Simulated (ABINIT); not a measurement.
**Positron calculation, with input and output: Pt (part 2 of 2)**

Continued. System: Pt (Im-3m, 1 atom in the cell). Method: Kohn-Sham DFT of a periodic cell, LDA-Teter, JTH PAW LDA v2.0, no spin polarisation (ABINIT 10.8.3); cutoff 435.38 eV, 8×8×8 k-mesh, fermi-dirac of 0.136 eV. The structure derives from a Materials Project entry. The settings are looser than a standard set-up, so the numbers are not reference values.

Geometry of the input (Å; fractional positions):
```
-1.5842  1.5842  1.5842
1.5842  -1.5842  1.5842
1.5842  1.5842  -1.5842
Pt 0.0000  0.0000  0.0000
```

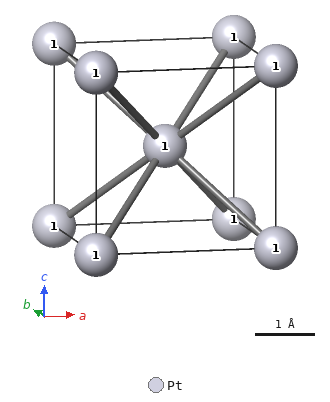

Fig. 1: The input geometry (ball-and-stick view of the cell 2 times as large as that of the calculation, set on its symmetry axes, seen slightly off an axis; atoms are numbered from 1 in the order of the input). An atom can appear more than once, as a periodic image.

Log, continued:
```
 cartesian forces (eV/Angstrom) at end:
    1     -0.00000000000000    -0.00000000000000    -0.00000000000000
 frms,max,avg= 0.0000000E+00 0.0000000E+00   0.000E+00  0.000E+00  0.000E+00 e/A
 length scales=  1.000000000000  1.000000000000  1.000000000000 bohr
              =  0.529177210544  0.529177210544  0.529177210544 angstroms
 Fermi (or HOMO) energy (hartree) =   0.30253   Average Vxc (hartree)=  -0.45115
 Eigenvalues (hartree) for nkpt=  29  k points:
 kpt#   1, nband=  9, wtk=  0.00195, kpt=  0.0000  0.0000  0.0000 (reduced coord)
  -0.04826    0.17444    0.17444    0.17444    0.26633    0.26633    0.95671    0.95671
   0.95671
      occupation numbers for kpt#   1
   2.00000    2.00000    2.00000    2.00000    1.99857    1.99857    0.00000    0.00000
   0.00000
 prteigrs : prtvol=0 or 1, do not print more k-points.

--- !EnergyTerms
iteration_state     : {dtset: 1, }
comment             : Components of total free energy in Hartree
kinetic             :  8.18387404534153E+00
hartree             :  2.18157813790124E+00
xc                  : -2.88178978565629E+00
Ewald energy        : -3.03903404408668E+01
psp_core            :  2.85839631335316E+00
local_psp           : -9.49329781677424E+00
PAW spherical_terms :  2.36433822483573E+00
internal            : -2.71772413218657E+01
'-kT*entropy'       : -3.32942445297624E-03
total_energy        : -2.71805707463186E+01
total_energy_eV     : -7.39621008964289E+02
...

--- !EnergyTermsDC
iteration_state     : {dtset: 1, }
comment             : '"Double-counting" decomposition of free energy'
band_energy         :  1.86997615151979E+00
Ewald energy        : -3.03903404408668E+01
psp_core            :  2.85839631335316E+00
xc_dc               : -1.71024007991028E+00
PAW spherical_terms :  1.94964364160562E-01
internal            : -2.71772436917436E+01
'-kT*entropy'       : -3.32942445297624E-03
total_energy_dc     : -2.71805731161965E+01
total_energy_dc_eV  : -7.39621073451951E+02
...

--- !EnergyTermsWithPAWCore
iteration_state     : {dtset: 1, }
comment             : 'Components of total free energy, including PAW core contributions'
Total energy        : -1.84033843046181E+04
Total energy DC     : -1.84033843069879E+04
Total energy (eV)   : -5.00781598546186E+05
Total energy DC (eV): -5.00781598610674E+05
...

 Cartesian components of stress tensor (hartree/bohr^3)
  sigma(1 1)=  4.61478675E-04  sigma(3 2)=  0.00000000E+00
  sigma(2 2)=  4.61478675E-04  sigma(3 1)=  0.00000000E+00
  sigma(3 3)=  4.61478675E-04  sigma(2 1)=  0.00000000E+00

-Cartesian components of stress tensor (GPa)         [Pressure= -1.3577E+01 GPa]
- sigma(1 1)=  1.35771714E+01  sigma(3 2)=  0.00000000E+00
- sigma(2 2)=  1.35771714E+01  sigma(3 1)=  0.00000000E+00
- sigma(3 3)=  1.35771714E+01  sigma(2 1)=  0.00000000E+00

================================================================================
== DATASET  2 ==================================================================

--- !DatasetInfo
iteration_state: {dtset: 2, }
dimensions: {natom: 1, nkpt: 1, mband: 1, nsppol: 1, nspinor: 1, nspden: 1, mpw: 161, }
cutoff_energies: {ecut:  16.0, pawecutdg:  32.0, }
electrons: {nelect:   1.00000000E+00, charge:   0.00000000E+00, occopt:   2.00000000E+00, tsmear:   1.00000000E-02, }
meta: {optdriver: 0, ionmov: 0, optcell: 0, iscf: 17, paral_kgb: 0, }
...

 mkfilename : getden/=0, take file _DEN from output of DATASET   1.

 Exchange-correlation functional for the present dataset will be:
  LDA: new Teter (4/93) with spin-polarized option - ixc=1
  S. Goedecker, M. Teter, J. Huetter, PRB 54, 1703 (1996)

 Real(R)+Recip(G) space primitive vectors, cartesian coordinates (Bohr,Bohr^-1):
 R(1)= -2.9937419  2.9937419  2.9937419  G(1)=  0.0000000  0.1670151  0.1670151
 R(2)=  2.9937419 -2.9937419  2.9937419  G(2)=  0.1670151  0.0000000  0.1670151
 R(3)=  2.9937419  2.9937419 -2.9937419  G(3)=  0.1670151  0.1670151  0.0000000
 Unit cell volume ucvol=  1.0732554E+02 bohr^3
 Angles (23,13,12)=  1.09471221E+02  1.09471221E+02  1.09471221E+02 degrees

 Coarse grid specifications (used for wave-functions):

 getcut: wavevector=  0.0000  0.0000  0.0000  ngfft=  20  20  20
         ecut(hartree)=     16.000   => boxcut(ratio)=   2.14740

 Fine grid specifications (used for densities):

 getcut: wavevector=  0.0000  0.0000  0.0000  ngfft=  30  30  30
         ecut(hartree)=     32.000   => boxcut(ratio)=   2.27199

 getcut : COMMENT -
  Note that boxcut > 2.2 ; recall that boxcut=Gcut(box)/Gcut(sphere) = 2
  is sufficient for exact treatment of convolution.
  Such a large boxcut is a waste : you could raise ecut
  e.g. ecut=   41.295459 Hartrees makes boxcut=2

--- Pseudopotential description ------------------------------------------------
- pspini: atom type   1  psp file is ./Pt.LDA_PW-JTH.xml
 Pseudopotential format is: paw10
 basis_size (lnmax)=  6 (lmn_size= 18), orbitals=   0   0   1   1   2   2
 Spheres core radius: rc_sph= 2.51621648
 Shapefunction is SIN type: shapef(r)=[sin(pi*r/rshp)/(pi*r/rshp)]**2
 Radius for shape functions =  2.25451594
 Compensation charge density is not taken into account in XC energy/potential

--------------------------------------------------------------------------------

================================================================================

--- !BeginCycle
iteration_state: {dtset: 2, }
solver: {iscf: 17, nstep: 80, nline: 10, wfoptalg: 10, }
tolerances: {toldfe: 1.00E-07, }
...

     iter   Etot(hartree)      deltaE(h)  residm     nres2
 ETOT  1  -27.218296648604    -2.722E+01 9.700E-01 1.402E+00
 ETOT  2  -27.425357761080    -2.071E-01 9.551E-05 2.991E-01
 ETOT  3  -27.425365491117    -7.730E-06 6.916E-11 1.825E-02
 ETOT  4  -27.425366440095    -9.490E-07 4.194E-15 2.112E-04
 ETOT  5  -27.425365491116     9.490E-07 2.000E-18 4.367E-07
 ETOT  6  -27.425365491116    -4.690E-13 6.778E-26 7.376E-09
 ETOT  7  -27.425365491116     4.654E-13 3.066E-27 7.515E-10

 At SCF step    7, etot is converged :
  for the second time, diff in etot=  4.654E-13 < toldfe=  1.000E-07

--- !ResultsGS
iteration_state: {dtset: 2, }
comment   : Summary of ground state results
lattice_vectors:
- [ -2.9937419,   2.9937419,   2.9937419, ]
- [  2.9937419,  -2.9937419,   2.9937419, ]
- [  2.9937419,   2.9937419,  -2.9937419, ]
lattice_lengths: [   5.18531,    5.18531,    5.18531, ]
lattice_angles: [109.471, 109.471, 109.471, ] # degrees, (23, 13, 12)
lattice_volume:   1.0732554E+02
convergence: {deltae:  4.654E-13, res2:  7.515E-10, residm:  3.066E-27, diffor:  0.000E+00, }
etotal    :  -2.74253655E+01
entropy   :   0.00000000E+00
fermie    :  -2.44792375E-01
cartesian_stress_tensor: null
pressure_GPa: null
xred      :
- [  0.0000E+00,   0.0000E+00,   0.0000E+00, Pt]
cartesian_forces: null
force_length_stats: {min: null, max: null, mean: null, }
...

 Integrated electronic density in atomic spheres:
 ------------------------------------------------
 Atom  Sphere_radius  Integrated_density
    1        2.51622          0.32834787

--------------------------------------------------------------------------------
 Results for electron-positron annihilation:

2 computations of positron lifetime have been performed (with different enhancement factors).

########## Lifetime computation 1

 # Zero-positron density limit of Arponen and Pajanne provided by Boronski & Nieminen
   Ref.: Boronski and R.M. Nieminen, Phys. Rev. B 34, 3820 (1986)
 # Enhancement factor of Boronski & Nieminen
   Ref.: Boronski and R.M. Nieminen, Phys. Rev. B 34, 3820 (1986)

 Positron lifetime                         (ps)   =  1.07206284E+02
 Positron lifetime with IPM for core elec. (ps)   =  1.11914320E+02
 Annihilation rate                         (ns-1) =  9.32781142E+00
 Annihilation rate with IPM for core elec. (ns-1) =  8.93540701E+00

 Annihilation rate core/valence decomposition:
   Core    contribution to ann.rate          (ns-1) =  2.52036336E+00
   Valence contribution to ann.rate          (ns-1) =  6.80744806E+00
   Core    contribution to ann.rate with IPM (ns-1) =  2.01770102E+00
   Valence contribution to ann.rate with IPM (ns-1) =  6.91770599E+00

 Annihilation rate PAW decomposition:
   Plane-wave contribution to ann.rate          (ns-1) =  7.04245727E+00
   Plane-wave valence contribution to ann.rate  (ns-1) =  6.77631376E+00
   On-site core contribution to ann.rate        (ns-1) =  2.25421986E+00
   On-site valence contribution to ann.rate     (ns-1) =  3.11342954E-02
   Plane-wave contribution to ann.rate with IPM (ns-1) =  6.92915921E+00
   Plane-wave core contrb. to ann.rate with IPM (ns-1) =  9.32020622E-02

########## Lifetime computation 2

 # Zero-positron density limit of Arponen and Pajanne provided by Boronski & Nieminen
   Ref.: Boronski and R.M. Nieminen, Phys. Rev. B 34, 3820 (1986)
 # Enhancement factor of Boronski & Nieminen IN THE RPA LIMIT
   Ref.: Boronski and R.M. Nieminen, Phys. Rev. B 34, 3820 (1986)

 Positron lifetime                         (ps)   =  9.83342054E+01
 Positron lifetime with IPM for core elec. (ps)   =  1.02273950E+02
 Annihilation rate                         (ns-1) =  1.01694013E+01
 Annihilation rate with IPM for core elec. (ns-1) =  9.77766084E+00

 Annihilation rate core/valence decomposition:
   Core    contribution to ann.rate          (ns-1) =  2.53749314E+00
   Valence contribution to ann.rate          (ns-1) =  7.63190820E+00
   Core    contribution to ann.rate with IPM (ns-1) =  2.01770102E+00
   Valence contribution to ann.rate with IPM (ns-1) =  7.75995982E+00

 Annihilation rate PAW decomposition:
   Plane-wave contribution to ann.rate          (ns-1) =  7.89263331E+00
   Plane-wave valence contribution to ann.rate  (ns-1) =  7.60960265E+00
   On-site core contribution to ann.rate        (ns-1) =  2.25446248E+00
   On-site valence contribution to ann.rate     (ns-1) =  2.23055493E-02
   Plane-wave contribution to ann.rate with IPM (ns-1) =  7.78037287E+00
   Plane-wave core contrb. to ann.rate with IPM (ns-1) =  9.32020622E-02

      (*) IPM=Independent particle Model

================================================================================

 ----iterations are completed or convergence reached----

 Mean square residual over all n,k,spin=   30.664E-28; max=  30.664E-28
 reduced coordinates (array xred) for    1 atoms
       0.000000000000      0.000000000000      0.000000000000
 rms dE/dt=  0.0000E+00; max dE/dt=  0.0000E+00; dE/dt below (all hartree)
    1       0.000000000000      0.000000000000      0.000000000000

 cartesian coordinates (angstrom) at end:
    1      0.00000000000000     0.00000000000000     0.00000000000000
 length scales=  1.000000000000  1.000000000000  1.000000000000 bohr
              =  0.529177210544  0.529177210544  0.529177210544 angstroms
 Fermi (or HOMO) energy (hartree) =  -0.24479   Average Vxc (hartree)=  -0.36072
 Eigenvalues (hartree) for nkpt=   1  k points:
 kpt#   1, nband=  1, wtk=  1.00000, kpt=  0.0000  0.0000  0.0000 (reduced coord)
  -0.24479

--- !EnergyTerms
iteration_state     : {dtset: 2, }
comment             : Components of total free energy in Hartree
kinetic             :  2.31324711839624E-01
local_psp           : -6.37308666365315E-01
PAW spherical_terms :  2.10461290054651E-01
positronic          : -1.95522664471043E-01
electronic          : -2.71805731161965E+01
electron_positron_interaction: -4.92983079641532E-02
total_energy        : -2.74253940886317E+01
total_energy_eV     : -7.46282991494002E+02
...

--- !EnergyTermsDC
iteration_state     : {dtset: 2, }
comment             : '"Double-counting" decomposition of free energy'
band_energy         : -2.44792374919241E-01
PAW spherical_terms :  0.00000000000000E+00
electron_positron_dc:  4.92983079640937E-02
positronic          : -1.95494066955150E-01
electronic          : -2.71805731161965E+01
electron_positron_interaction: -4.92983079641532E-02
total_energy_dc     : -2.74253654911158E+01
total_energy_dc_eV  : -7.46282213315952E+02
...

== END DATASET(S) ==============================================================
================================================================================

 -outvars: echo values of variables after computation  --------
            acell      1.0000000000E+00  1.0000000000E+00  1.0000000000E+00 Bohr
           etotal1    -2.7180573116E+01
           etotal2    -2.7425365491E+01
            fcart1    -0.0000000000E+00 -0.0000000000E+00 -0.0000000000E+00
            fcart2     9.9999999999E+99  9.9999999999E+99  9.9999999999E+99
            rprim     -2.9937419232E+00  2.9937419232E+00  2.9937419232E+00
                       2.9937419232E+00 -2.9937419232E+00  2.9937419232E+00
                       2.9937419232E+00  2.9937419232E+00 -2.9937419232E+00
           strten1     4.6147867493E-04  4.6147867493E-04  4.6147867493E-04
                       0.0000000000E+00  0.0000000000E+00  0.0000000000E+00
           strten2     9.9999999999E+99  9.9999999999E+99  9.9999999999E+99
                       9.9999999999E+99  9.9999999999E+99  9.9999999999E+99
 Calculation completed.
```

Key numbers:

- outcome: converged
- space group (tolerance 0.01 Å): Im-3m (229)
- electrons treated: 10
- free energy: −739.6211 eV
- positron lifetime (one of the program's estimates): 98.3 ps
- Fermi energy: 8.232 eV
- gap on the k-point mesh: none (metallic)
- pressure: −13.58 GPa
- largest force (length of the vector): under 0.001 eV/Å

Settings noted for this run: nnsclo set to 3. The settings depart from the standard set-up of this series, which can bear on the numbers. Points of doubt noted for this run: PAW basis incomplete for positron. Spin–orbit coupling is left out, which matters for Pt.

Hardware used: one thread of Arm Neoverse V1. The host was shared with other jobs.
